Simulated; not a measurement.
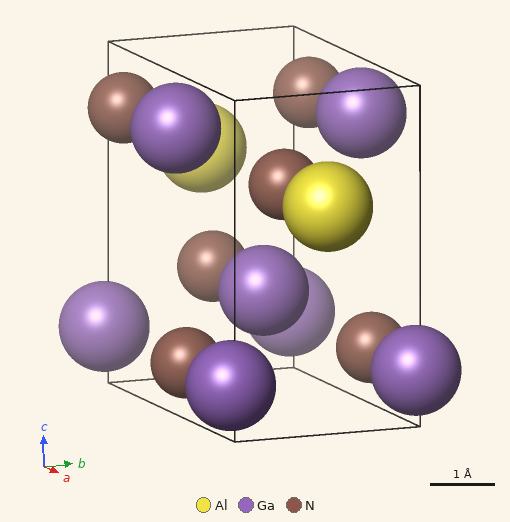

The structure above is drawn in spheres-only style and viewed slightly off an axis. The simulation cell is drawn as a box.

Here is the input:
```yaml
crystal:
  lattice:
    - [5.1389202019, 0.0, 1.71885e-05]
    - [0.0, 3.1634143063, 0.0]
    - [-0.0036943786, 0.0, 5.4769945779]
  atoms:
    - { symbol: Al, position: [0.0005828853, 0.5022834501, 0.6672982354] }
    - { symbol: Ga, position: [0.4991712869, 0.4971066428, 0.3350606988] }
    - { symbol: Ga, position: [0.4992511917, 0.0237085607, 0.8314570704] }
    - { symbol: Ga, position: [0.9998609984, -0.0220016863, 0.1661913851] }
    - { symbol: "N", position: [0.119413044, 0.4825963292, 0.3406010344] }
    - { symbol: "N", position: [0.1173310426, 0.0023057682, 0.8259310373] }
    - { symbol: "N", position: [0.6202395499, -0.0022643753, 0.1661937141] }
    - { symbol: "N", position: [0.6317500112, 0.5188696775, 0.6672678245] }
basis:
  ecutwfc: 500
kpoints:
  mp_grid: { grid: [6, 8, 4] }
hamiltonian:
  xc: r2scan
scf:
  occupations: { method: gaussian, width: 0.05 }
output:
  forces: true
  stress: true
  eigenvalues: true
```
Run as:
```sh
dft run input.yaml --threads 2 --pin off --max-ram 5120MiB --backend cpu --events-out ev --progress --plain --runs-dir out
```

Method used: DFT r2SCAN, scalar-relativistic, plane waves, PAW. It ran with a basis cut at 500 eV, k-grid 6×8×4, Gaussian smearing of 0.05 eV, no spin polarisation.

What is the band gap, if any?

A semiconductor at this level, with a gap of 2.87 eV on the k-mesh (the true edges may lie between mesh points, so the gap can be somewhat smaller).

Would the cell expand or shrink if it could?

The computed pressure is -0.1 GPa, close to zero.

Origin of the cell: a structure listed in the Materials Project. The cell was then strained or its atoms displaced on purpose. The program was used for an electronic-structure calculation on it.

Timing: the r2SCAN single point behind this (8 atoms in its input) needed 9.2 s on 2 threads of AMD EPYC 9R45 (Zen 5), with a peak memory of 0.75 GiB. The host was shared, and the program was a development build.
